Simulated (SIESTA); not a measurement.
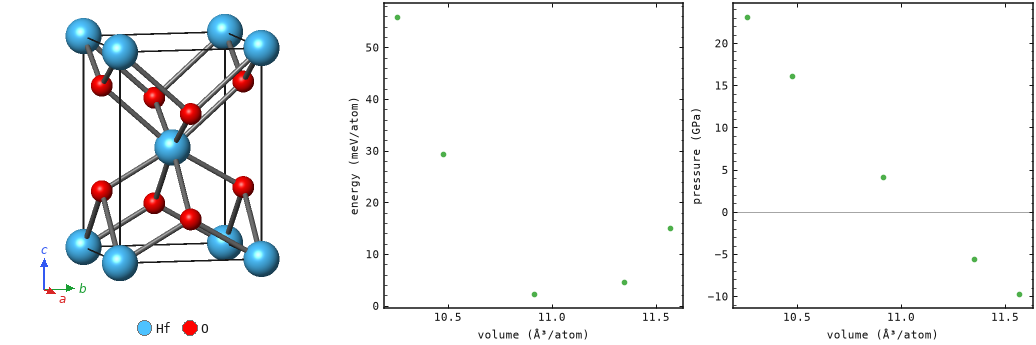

The picture above shows the energy and pressure against volume for HfO₂, space group P4_2/nmc (No. 137). The conventional cell is drawn beside the plot.

Starting cell:
```
CELL_PARAMETERS angstrom
3.55802 0.00000 0.00000
0.00000 3.55802 0.00000
0.00000 0.00000 5.17186
ATOMIC_POSITIONS crystal
Hf 0.00000 0.00000 0.00000
Hf 0.50000 0.50000 0.50000
O 0.00000 0.50000 0.19721
O 0.50000 0.00000 0.30279
O 0.50000 0.00000 0.80279
O 0.00000 0.50000 0.69721
```

Computed with SIESTA 5.4.2: DFT in numerical atomic orbitals with pseudopotentials, no spin polarisation; energies at scaled volumes of the given cell, shape and fractions fixed, counted from the fit's minimum, third-order Birch-Murnaghan fit. Level: PBEsol.

- k mesh: 6×6×4
- occupations: Fermi–Dirac
- smearing width: 0.05 eV
- potentials: PseudoDojo 0.4 standard, converted to PSML, two zetas on semicore shells
- program settings: basis DZP, mesh cutoff 800 Ry

The points at volume 10.69 Å³/atom and 11.13 Å³/atom are left out of the plot. What values does the calculation give there?

```tsv
volume (Å³/atom)	energy (meV/atom)	pressure (GPa)
10.69	11.70	9.86
11.13	0.14	-0.95
```

Keep in mind: mulliken charges mean little with such far-reaching orbitals; short basis over semicore shells; the atomic fractions, and in a volume scan the shape, are frozen while scaling, which makes layered, chain and framework solids too stiff.

The PBEsol equation of state behind this (6 atoms in its input) took 7.1 min of wall time on one thread of AMD EPYC 9R45 (Zen 5). The host was shared, so the time is rough.
